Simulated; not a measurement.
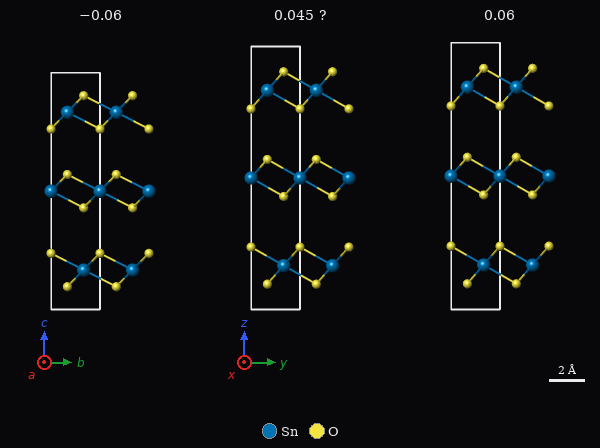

Solid SnO$_{2}$ (R-3m): the cell is strained along z alone, with the atoms kept at their fractional coordinates. x, y and z are the Cartesian axes of the input. Style: ball-and-stick. Shown: the conventional cell (3 times the calculation's cell), repeated 2 × 2 × 1 with one cell outlined, along the a axis. Lengths and directions refer to the drawn axes.

Computed with DFT r2SCAN, scalar-relativistic, plane waves, PAW. (plane-wave cutoff 500 eV; k-point mesh 12 × 12 × 12; occupations gaussian; smearing width 0.05 eV; no spin polarisation). Energies (free energies at the smearing named) are counted from the cell as listed in its source, which wasn't relaxed.

```json
{"strain": "−0.0600", "ΔE (meV/atom)": "−16.2"}
{"strain": "−0.0450", "ΔE (meV/atom)": "−15.4"}
{"strain": "−0.0300", "ΔE (meV/atom)": "−12.4"}
{"strain": "−0.0150", "ΔE (meV/atom)": "−7.3"}
{"strain": "0.0000", "ΔE (meV/atom)": "0.0"}
{"strain": "0.0150", "ΔE (meV/atom)": "9.3"}
{"strain": "0.0300", "ΔE (meV/atom)": "20.6"}
{"strain": "0.0450", "ΔE (meV/atom)": "?"}
{"strain": "0.0525", "ΔE (meV/atom)": "41.3"}
{"strain": "0.0600", "ΔE (meV/atom)": "49.1"}
```

**Estimate the missing energy from the other rows, and compare with the calculation.**

A straight line between the two neighbours gives 34.4 meV/atom. A cubic through the four nearest rows (0.0150, 0.0300, 0.0525, 0.0600) gives, with Lagrange weights, (−0.0667)(9.3) + (0.3333)(20.6) + (1.0667)(41.3) + (−0.3333)(49.1) = 33.9 meV/atom. The calculation gives 33.9 meV/atom, so the cubic is right to the digits shown and the straight line 0.5 meV/atom too high, as the curve bends upwards here.

The whole profile:

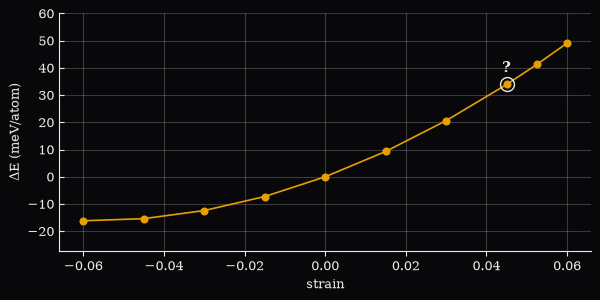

Timing: 10 of the runs behind this (r2SCAN single point; inputs of 3 atoms) needed 12 to 37 s of wall time each (median 12 s), on one thread of Intel Xeon Platinum 8259CL (Skylake/Cascade Lake) or Intel Xeon at 2.7 GHz. Launch command: `dft run input.yaml --threads 1 --pin off --max-ram 2560MiB --backend cpu --events-out ev --progress --plain --runs-dir out`. The hosts were shared, so the times are rough. The program was a development build.
